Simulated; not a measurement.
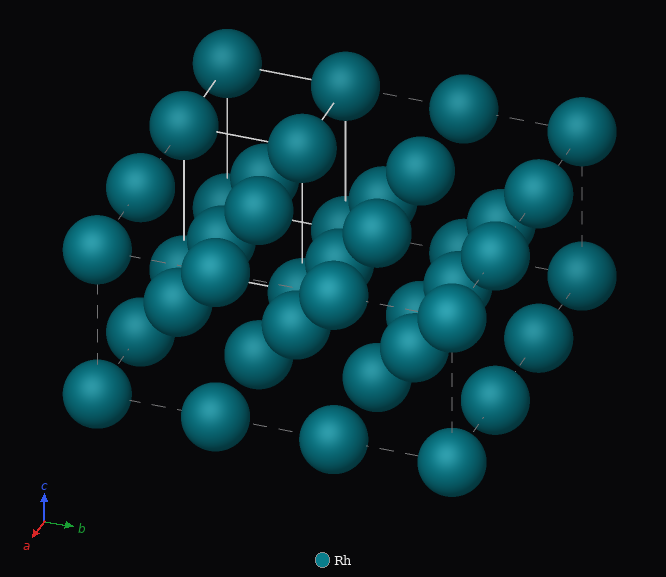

The structure above is drawn in spheres-only style and viewed from a general direction. The picture spans 3×3×1 cells, one conventional unit cell being drawn with solid lines.

What structure is drawn here?

- The element is rhodium.
- The symmetry is that of I4/mmm (No. 139), on a body-centred tetragonal lattice.
- The cell holds two atoms.
- About every Rh there are twelve Rh in a cuboctahedral arrangement.

The initial geometry was a structure as deposited in the Crystallography Open Database. The cell was then strained or its atoms displaced on purpose. It went into a calculation with the program.

At this level of theory the cell isn't at rest (stretched, at -30 GPa), so its distances can differ from those at equilibrium, the more so the softer the solid.

Time and hardware: the LDA single point behind this took 20 s of wall time on one thread of AMD EPYC (Zen 3), with a peak memory of 0.44 GiB. The host was shared, and the program was a development build.
